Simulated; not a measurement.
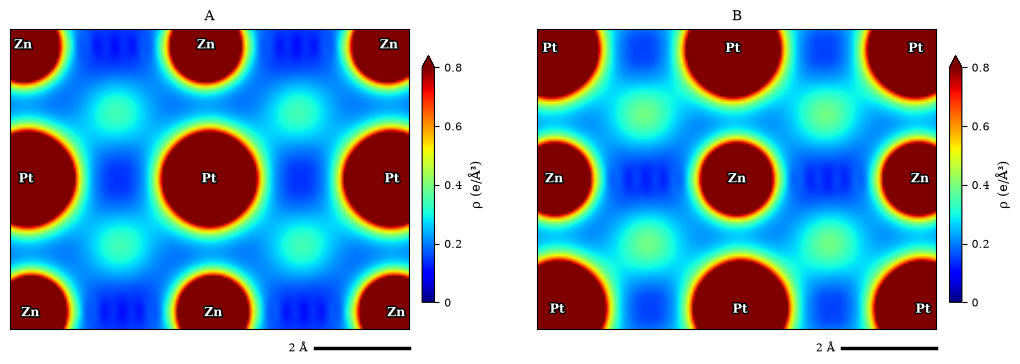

ZnPt₃. The valence charge density (pseudo) of two cells that differ in size and shape, on the (101) plane of each (indices in the axes of the calculation cell), at one length scale and on one colour scale; one has 14.8 and the other 15.6 Å³ an atom.

Theory: DFT PBEsol, scalar-relativistic, plane waves, PAW.

The density is the valence pseudo-density of a PAW calculation; it isn't the true density close to the nuclei.

### Which panel shows the smaller cell, and what does the compression change?

Panel B is the smaller cell, by 5 % in volume. From the larger cell to the smaller, Zn–Pt goes from 2.84 to 2.76 Å, and the density at its midpoint from 0.26 to 0.29 e/Å³; the pressure goes from −13 to −3.4 GPa.

Run times: two timed runs behind this (PBEsol single point; inputs of 4 atoms) took 16 s of wall time each, on 2 threads of Arm Neoverse V2. The hosts were shared with other jobs. The program was a development build.
